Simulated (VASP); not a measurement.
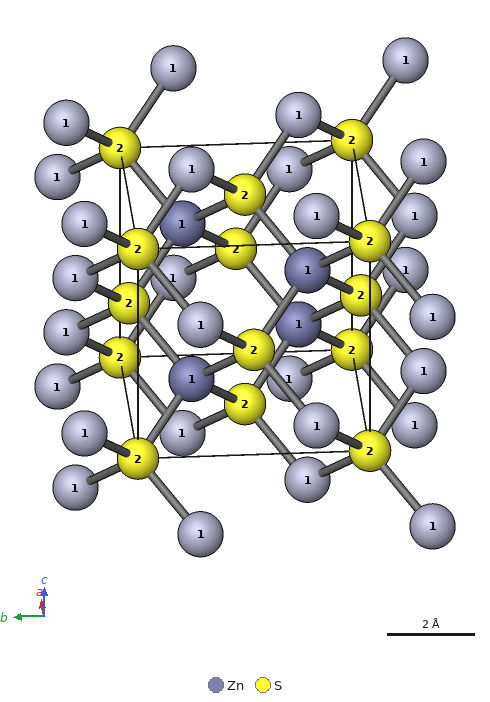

**Figure 1.** The input geometry (ball-and-stick view of the cell 4 times as large as that of the calculation, set on its symmetry axes, seen at an oblique angle; neighbours outside the cell are drawn fainter; atoms are numbered from 1 in the order of the input). Near neighbours in the crystal (not all of them lie inside the picture): Zn has 4 S at 2.34 Å; S has 4 Zn at 2.34 Å.

**Geometry relaxation, with input and output: ZnS (part 1 of 2)**

The run: geometry relaxation of ZnS (2 atoms in the cell). Method and program: Kohn-Sham DFT of a periodic cell, PBE, VASP PAW PBE potentials, minimal, no spin polarisation (VASP 6.6.1).

The structure derives from an entry of the Crystallography Open Database.

## INCAR
```
SYSTEM = ZnS
PREC = Accurate ; ENCUT = 300
EDIFF = 1E-6 ; ISMEAR = 0
SIGMA = 0.03 ; LREAL = .False.
LASPH = .True. ; NELM = 80
ALGO = Normal ; ISIF = 3
LWAVE = .False. ; LCHARG = .False.
GGA = PE ; IBRION = 2
NSW = 90 ; EDIFFG = -0.01
```

## KPOINTS
```
Automatic mesh
0
Gamma
  5 5 5
  0 0 0
```

## POSCAR
```
ZnS
1.0
    0.0000000000      2.7020000000      2.7020000000
    2.7020000000      0.0000000000      2.7020000000
    2.7020000000      2.7020000000      0.0000000000
Zn S
1 1
Direct
    0.2500000000      0.2500000000      0.2500000000
    0.0000000000      0.0000000000      0.0000000000
```

Launch command:
```bash
cat potpaw_PBE.64/Zn/POTCAR potpaw_PBE.64/S/POTCAR > POTCAR
mpirun -np 1 vasp_std > vasp.out
```

## OSZICAR
```
N       E                     dE             d eps       ncg     rms          rms(c)
DAV:   1     0.648953366414E+02    0.64895E+02   -0.63203E+03   260   0.108E+03
DAV:   2    -0.377718973778E+01   -0.68673E+02   -0.64631E+02   310   0.220E+02
DAV:   3    -0.722908281014E+01   -0.34519E+01   -0.34436E+01   290   0.516E+01
DAV:   4    -0.726170375353E+01   -0.32621E-01   -0.32611E-01   315   0.550E+00
DAV:   5    -0.726218639533E+01   -0.48264E-03   -0.48263E-03   310   0.626E-01    0.689E+00
DAV:   6    -0.685025279393E+01    0.41193E+00   -0.92961E-01   369   0.346E+01    0.533E+00
DAV:   7    -0.683265465593E+01    0.17598E-01   -0.33642E-01   275   0.520E+00    0.272E+00
DAV:   8    -0.683202672029E+01    0.62794E-03   -0.55717E-03   280   0.665E-01    0.794E-01
DAV:   9    -0.683230724531E+01   -0.28053E-03   -0.10730E-03   303   0.308E-01    0.122E-01
DAV:  10    -0.683244462382E+01   -0.13738E-03   -0.13870E-04   300   0.116E-01    0.544E-02
DAV:  11    -0.683247138456E+01   -0.26761E-04   -0.35412E-05   270   0.630E-02    0.854E-03
DAV:  12    -0.683247233225E+01   -0.94770E-06   -0.26774E-06   287   0.144E-02
   1 F= -.68324723E+01 E0= -.68324723E+01  d E =-.683247E+01
       N       E                     dE             d eps       ncg     rms          rms(c)
DAV:   1    -0.698447165511E+01   -0.15200E+00   -0.19675E+00   305   0.321E+01    0.275E+00
DAV:   2    -0.685550743920E+01    0.12896E+00   -0.39989E-01   305   0.164E+01    0.108E+00
DAV:   3    -0.683962796570E+01    0.15879E-01   -0.17272E-02   270   0.124E+00    0.495E-01
DAV:   4    -0.683646463871E+01    0.31633E-02   -0.18055E-03   280   0.415E-01    0.233E-01
DAV:   5    -0.683593589174E+01    0.52875E-03   -0.42158E-04   414   0.472E-01    0.285E-02
DAV:   6    -0.683594505377E+01   -0.91620E-05   -0.15846E-04   265   0.181E-01    0.220E-02
DAV:   7    -0.683594933732E+01   -0.42836E-05   -0.23206E-05   315   0.111E-01    0.135E-02
DAV:   8    -0.683594741261E+01    0.19247E-05   -0.67617E-06   260   0.568E-02    0.258E-03
DAV:   9    -0.683594739881E+01    0.13800E-07   -0.28477E-07   130   0.521E-03
   2 F= -.68359474E+01 E0= -.68359474E+01  d E =-.347507E-02
       N       E                     dE             d eps       ncg     rms          rms(c)
DAV:   1    -0.684775258678E+01   -0.11805E-01   -0.14450E-01   305   0.835E+00    0.766E-01
DAV:   2    -0.683789515131E+01    0.98574E-02   -0.34296E-02   305   0.564E+00    0.292E-01
DAV:   3    -0.683677017019E+01    0.11250E-02   -0.12149E-03   265   0.304E-01    0.131E-01
DAV:   4    -0.683652850325E+01    0.24167E-03   -0.13763E-04   290   0.189E-01    0.706E-02
DAV:   5    -0.683648709517E+01    0.41408E-04   -0.44303E-05   382   0.134E-01    0.113E-02
DAV:   6    -0.683648708475E+01    0.10417E-07   -0.13231E-05   270   0.448E-02    0.683E-03
DAV:   7    -0.683648678966E+01    0.29509E-06   -0.79971E-07   130   0.177E-02
   3 F= -.68364868E+01 E0= -.68364868E+01  d E =-.401446E-02
```

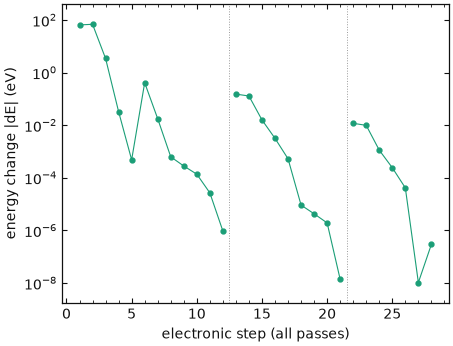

**Figure 2.** Convergence of the self-consistent field: energy change |dE| against the electronic step. Each stretch between dotted lines is the SCF of one geometry step of a relaxation. The 3 ionic steps take 7 to 12 electronic steps each. The density is held fixed in the first few steps, and dE rises again when its update begins.

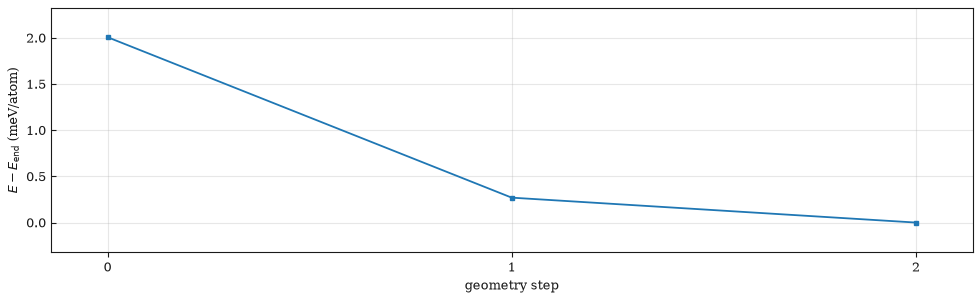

**Figure 3.** Progress of the relaxation, step by step (steps are counted from 0).

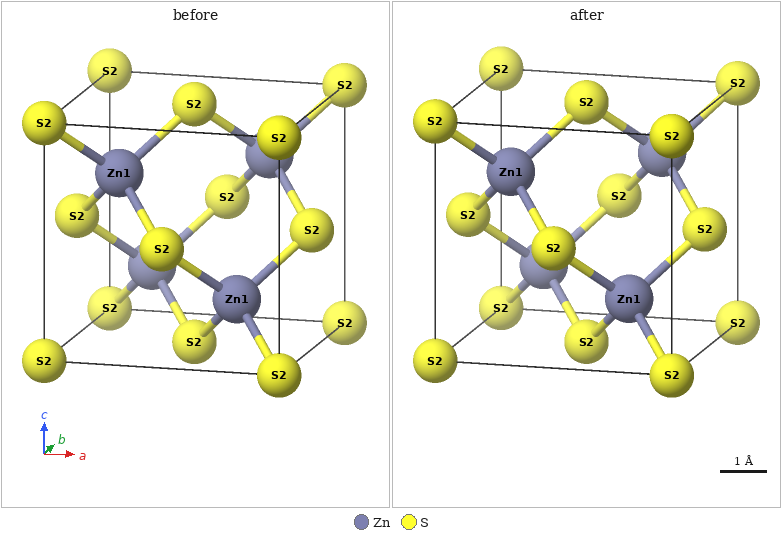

**Figure 4.** Before (left) and after (right) the relaxation, at one scale (ball-and-stick view of the cell 4 times as large as that of the calculation, set on its symmetry axes, seen slightly off an axis). No atom moves by more than 0.005 Å relative to the cell. The drawn cell changes as follows: a = b = c 5.404 → 5.441 Å (+0.7 %); the volume changes by +2.1 %. Among the contacts that change: Zn1–S2 2.340 → 2.356 Å. The space group stays F-43m (No. 216). After 2 geometry steps the energy has fallen by 2.0 meV per atom. All forces vanish by symmetry, so only the cell relaxes. (Atoms are counted from 1 in the order of the input.)

## Parts of OUTCAR
```
SYSTEM = ZnS
   PREC = Accurate
   ENCUT = 300
   EDIFF = 1E-6
   ISMEAR = 0
   LREAL = .False.
   LASPH = .True.
   NELM = 80
   ISIF = 3
   GGA = PE
   IBRION = 2
   NSW = 90
   EDIFFG = -0.01

 ion  position               nearest neighbor table
   1  0.250  0.250  0.250-   2 2.34   2 2.34   2 2.34   2 2.34
   2  0.000  0.000  0.000-   1 2.34   1 2.34   1 2.34   1 2.34

  LATTYP: Found a face centered cubic cell.
 ALAT       =     5.4040000000

  Lattice vectors:

 A1 = (   0.0000000000,   2.7020000000,   2.7020000000)
 A2 = (   2.7020000000,   0.0000000000,   2.7020000000)
 A3 = (   2.7020000000,   2.7020000000,   0.0000000000)

Analysis of symmetry for initial positions (statically):
=====================================================================
 Subroutine PRICEL returns:
 Original cell was already a primitive cell.

 Routine SETGRP: Setting up the symmetry group for a
 face centered cubic supercell.

 Subroutine GETGRP returns: Found 24 space group operations
 (whereof 24 operations were pure point group operations)
 out of a pool of 48 trial point group operations.

The static configuration has the point symmetry T_d .

Analysis of symmetry for dynamics (positions and initial velocities):
=====================================================================
 Subroutine PRICEL returns:
 Original cell was already a primitive cell.

 Routine SETGRP: Setting up the symmetry group for a
 face centered cubic supercell.

 Subroutine GETGRP returns: Found 24 space group operations
 (whereof 24 operations were pure point group operations)
 out of a pool of 48 trial point group operations.

The dynamic configuration has the point symmetry T_d .

 Subroutine INISYM returns: Found 24 space group operations
 (whereof 24 operations are pure point group operations),
 and found     1 'primitive' translations

----------------------------------------------------------------------------------------

                                     Primitive cell

  volume of cell :      39.4535

  direct lattice vectors                    reciprocal lattice vectors
     0.000000000  2.702000000  2.702000000    -0.185048113  0.185048113  0.185048113
     2.702000000  0.000000000  2.702000000     0.185048113 -0.185048113  0.185048113
     2.702000000  2.702000000  0.000000000     0.185048113  0.185048113 -0.185048113

  length of vectors
     3.821205046  3.821205046  3.821205046     0.320512733  0.320512733  0.320512733

  position of ions in fractional coordinates (direct lattice)
     0.250000000  0.250000000  0.250000000
     0.000000000  0.000000000  0.000000000

  ion indices of the primitive-cell ions
   primitive index   ion index
                 1           1
                 2           2

----------------------------------------------------------------------------------------

 KPOINTS: Automatic mesh

Automatic generation of k-mesh.
 Grid dimensions read from file:
 generate k-points for:    5    5    5

 Generating k-lattice:

  Cartesian coordinates                     Fractional coordinates (reciprocal lattice)
    -0.037009623  0.037009623  0.037009623     0.200000000  0.000000000  0.000000000
     0.037009623 -0.037009623  0.037009623     0.000000000  0.200000000  0.000000000
     0.037009623  0.037009623 -0.037009623     0.000000000  0.000000000  0.200000000

  Length of vectors
     0.064102547  0.064102547  0.064102547

  Shift w.r.t. Gamma in fractional coordinates (k-lattice)
     0.000000000  0.000000000  0.000000000

 Subroutine IBZKPT returns following result:
 ===========================================

 Found     10 irreducible k-points:

 Following reciprocal coordinates:
            Coordinates               Weight
  0.000000  0.000000  0.000000      1.000000
  0.200000  0.000000  0.000000      8.000000
  0.400000  0.000000  0.000000      8.000000
  0.200000  0.200000  0.000000      6.000000
  0.400000  0.200000  0.000000     24.000000
 -0.400000  0.200000  0.000000     24.000000
 -0.200000  0.200000  0.000000     12.000000
  0.400000  0.400000  0.000000      6.000000
 -0.400000  0.400000  0.000000     12.000000
 -0.400000  0.400000  0.200000     24.000000
   k-points           NKPTS =     10   k-points in BZ     NKDIM =     10   number of bands    NBANDS=     13
   number of dos      NEDOS =    301   number of ions     NIONS =      2
   total plane-waves  NPLWV =  13824
   dimension x,y,z NGX =    24 NGY =   24 NGZ =   24
   dimension x,y,z NGXF=    48 NGYF=   48 NGZF=   48
   ions per type =               1   1
   NGX,Y,Z   is equivalent  to a cutoff of  10.44, 10.44, 10.44 a.u.
   NGXF,Y,Z  is equivalent  to a cutoff of  20.88, 20.88, 20.88 a.u.
 SYSTEM =  ZnS
   PREC   = accura    normal or accurate (medium, high low for compatibility)
   ISTART =      0    job   : 0-new  1-cont  2-samecut
   ICHARG =      2    charge: 1-file 2-atom 10-const
   ISPIN  =      1    spin polarized calculation?
   LNONCOLLINEAR =      F non collinear calculations
   LSORBIT =      F    spin-orbit coupling
   LASPH  =      T    aspherical Exc in radial PAW
   ENCUT  =  300.0 eV  22.05 Ry    4.70 a.u.   5.40  5.40  5.40*2*pi/ulx,y,z
   NELM   =     80;   NELMIN=  2; NELMDL= -5     # of ELM steps
   EDIFF  = 0.1E-05   stopping-criterion for ELM
   LREAL  =      F    real-space projection
   EDIFFG = -.1E-01   stopping-criterion for IOM
   NSW    =     90    number of steps for IOM
   IBRION =      2    ionic relax: 0-MD 1-quasi-New 2-CG
   NFREE  =      1    steps in history (QN), initial steepest desc. (CG)
   ISIF   =      3    stress and relaxation
   ISYM   =      2    0-nonsym 1-usesym 2-fastsym
   POTIM  = 0.5000    time-step for ionic-motion
   TEBEG  =    0.0;   TEEND  =   0.0 temperature during run
   PSTRESS=    0.0 pullay stress
   NELECT =      18.0000    total number of electrons
   NUPDOWN=      -1.0000    fix difference up-down
   EMIN   =  10.00;   EMAX   =-10.00  energy-range for DOS
   EFERMI =   0.00;   METHOD = LEGACY
   ISMEAR =     0;   SIGMA  =   0.03  broadening in eV -4-tet -1-fermi 0-gaus
   EFERMI_NEDOS =   21; number of points for ismear=-14 and -15
   IALGO  =     38    algorithm
   IMIX   =      4    mixing-type and parameters
     AMIX     =   0.40;   BMIX     =  1.00
     AMIX_MAG =   1.60;   BMIX_MAG =  1.00
  volume/ion in A,a.u.               =      19.73       133.12
  Fermi-wavevector in a.u.,A,eV,Ry     =   1.260290  2.381602 21.610537  1.588330
  Thomas-Fermi vector in A             =   2.393807
   LORBIT       =      0    0 simple, 1 ext, 2 COOP (PROOUT), +10 PAW based schemes
   GGA     = PE    functional components
   LHFCALC =     F    Hartree Fock is set to
   AEXX    =    0.0000 exact exchange contribution
   IVDW    =     0    specifies the selected vdW correction
   LEPSILON=     F    determine dielectric tensor
   LRPA    =     F    only Hartree local field effects (RPA)
 conjugate gradient relaxation of ions
 non-spin polarized calculation
 Gauss-broadening in eV      SIGMA  =   0.03
  energy-cutoff  :      300.00
  volume of cell :       39.45
```

The PBE cell relaxation behind this (2 atoms in its input) took 4.4 s (wall time) on one MPI rank of Intel Xeon 6975P-C (Granite Rapids). The host was shared, so the time is rough.
